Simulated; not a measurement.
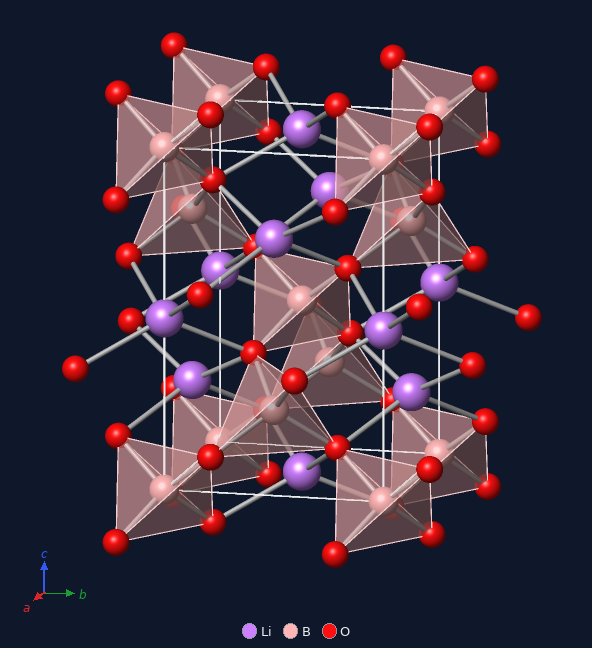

An orthographic polyhedral view of the structure, slightly off an axis. The lines enclose the conventional unit cell; boundary atoms appear with their images. A few atoms beyond the faces are included. Cell: a = 4.24 Å, b = 4.24 Å, c = 6.58 Å, α = 90.00°, β = 90.00°, γ = 90.00°.

Where the cell comes from: a structure as deposited in the Crystallography Open Database, scaled to 103.0 % of the listed volume. No relaxation was applied. The program was used for an electronic-structure calculation on it.

**What can be read from this drawing?**

Chemical formula LiBO2. The structure has I-42d (No. 122) symmetry and a body-centred tetragonal lattice. Among the common structure types it is chalcopyrite. Counting shared atoms by their share gives 4 Li, 4 B, 8 O, or 16 atoms. The polyhedra are BO4 tetrahedra; they share corners. Li bonds to four O at about 2.0 Å. B is linked to four O in a tetrahedral arrangement at about 1.5 Å. The neighbours of O are two Li and two B (about 2.0 Å to Li, 1.5 Å to B).

The calculation used DFT, PAW plane waves, PBE, with an energy cutoff of 420 eV, k-points about 0.24 Å⁻¹ apart, Fermi-Dirac smearing of 0.1 eV, no spin polarisation.

**What does the calculation say: metal or gapped?**

An insulator at this level, with a gap of 7.36 eV on the k-mesh.

**State the Bader charges by element.**

Li +0.89 e; B +2.35 e; O -1.62 e.

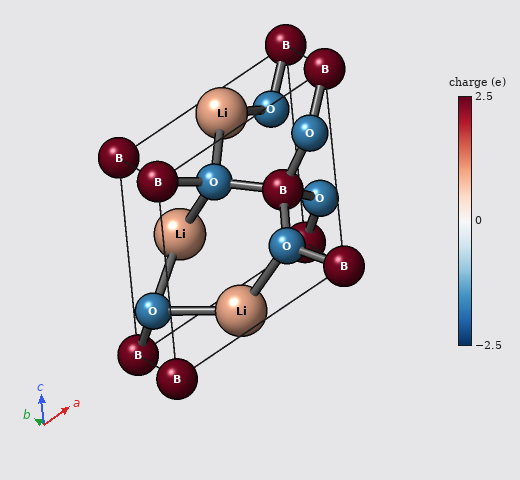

The atoms coloured by those charges. The run's cell of 8 atoms is drawn, so axes and origin can differ from the first picture.

**Do the forces and the stress vanish for this geometry?**

No. The largest force is 0.07 eV/Å, on O. The pressure is -1.6 GPa, so the cell would contract.

The run behind this (8 atoms in its input) took 71 s on one thread (processor not recorded). The program was a development build.
